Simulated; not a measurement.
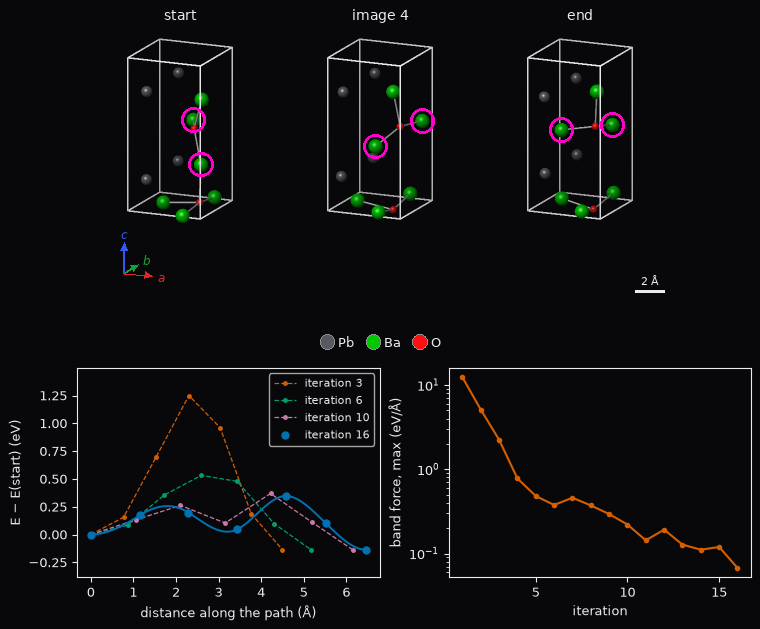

NEB run on a defect cell of composition Ba₅Pb₂O₂ with a Ba vacancy (9 atoms in the cell). Images are numbered from 0 (start) to 6 (end). The plot follows the band through its iterations. A ball-and-stick model of the simulation cell (origin moved), seen slightly off an axis. The atoms that move most are ringed. Bonds to atoms that aren't drawn are left out.

The calculation used DFT, PAW plane waves, PBE. Set-up: plane-wave cutoff 420 eV; k-point mesh 3 × 3 × 2; Fermi-Dirac smearing 0.1 eV; 5 movable images; climbing image; force threshold 0.1 eV/Å; iteration limit 40.

### Judge this run.

The run is converged, with reservations. The band converged in 16 iterations. The largest component of the band force went from 12 to 0.067 eV/Å. The climbing image converged on the top of the path. Its curvatures weren't checked. The force threshold of 0.1 eV/Å is loose, so the barrier is approximate. The first iteration put the highest image at 4.88 eV. The energy climbs by 0.35 eV to image 4 and then falls by 0.48 eV, so the end point sits at −0.14 eV. The profile has 2 maxima (images 2, 4) with a dip at image 3 (+0.05 eV), so the process runs in steps.

Limits of the set-up: the k-point mesh may be coarse for a cell with partly filled bands; the periodic images lie only 5.5 Å apart, so the values are limited by the cell's size.

Run time: the run behind this (9 atoms in its input) took 14 min on 4 threads of Arm Neoverse V1, with a peak memory of 1.5 GiB. Command: `dft run input.yaml --threads 4 --pin off --max-ram 8192MiB --backend cpu --events-out ev --progress --plain --runs-dir out`. The host was shared, so the time is rough. The program was a development build.
